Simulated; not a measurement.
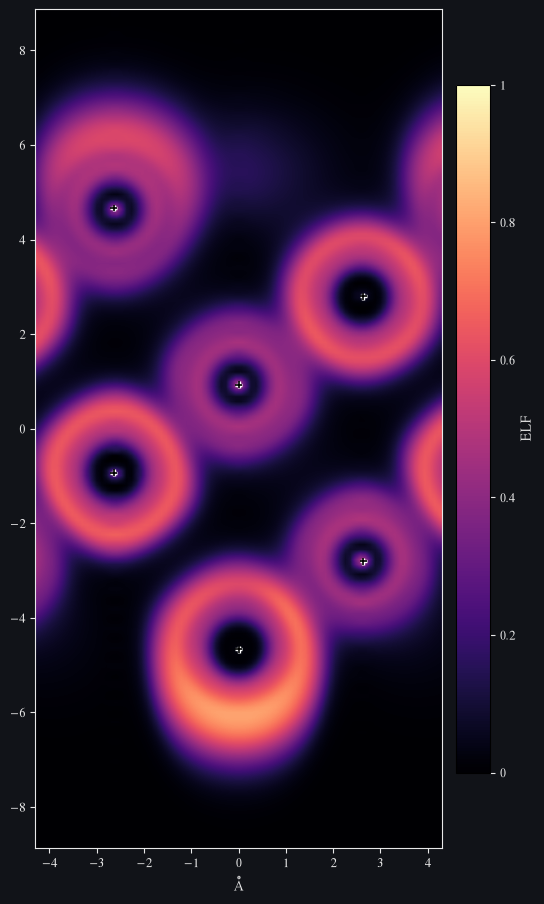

The ELF on a plane through atoms (crosses mark nuclei in the plane).

The calculation used DFT r2SCAN, scalar-relativistic, plane waves, PAW.

Candidates:
A. BiTe (slab), a = 4.57 Å, b = 4.57 Å, c = 24.33 Å, α = 90.00°, β = 90.00°, γ = 120.00°. Not relaxed (largest force 1.3 eV/Å); computed without spin polarisation.
B. ScAl$_{3}$, a = 4.09 Å, b = 4.09 Å, c = 4.09 Å, α = 90.00°, β = 90.00°, γ = 90.00°. Space group Pm-3m; a cell that goes back to a database of computed crystals (as listed there, or changed since), not necessarily the ambient phase.
C. Pt (slab), a = 2.79 Å, b = 2.79 Å, c = 24.10 Å, α = 90.00°, β = 90.00°, γ = 120.00°. 

### Which system is this?

Candidate A: BiTe on the (110) plane of the calculation cell, a cut from vacuum to vacuum, which holds Te and Bi. Bi–Te (3.23 Å): the ELF peaks at about 0.70 in the valence shell of Te, 1.3 Å from its nucleus, and drops to about 0.35 between the two atoms.

Time and hardware: 3 timed runs behind this (r2SCAN single point; inputs of 4 to 6 atoms) took 7.3 to 78 s of wall time each, on one thread of AMD EPYC 7R43 (Zen 3) or Intel Xeon at 2.7 GHz. The hosts were shared, and the program was a development build.
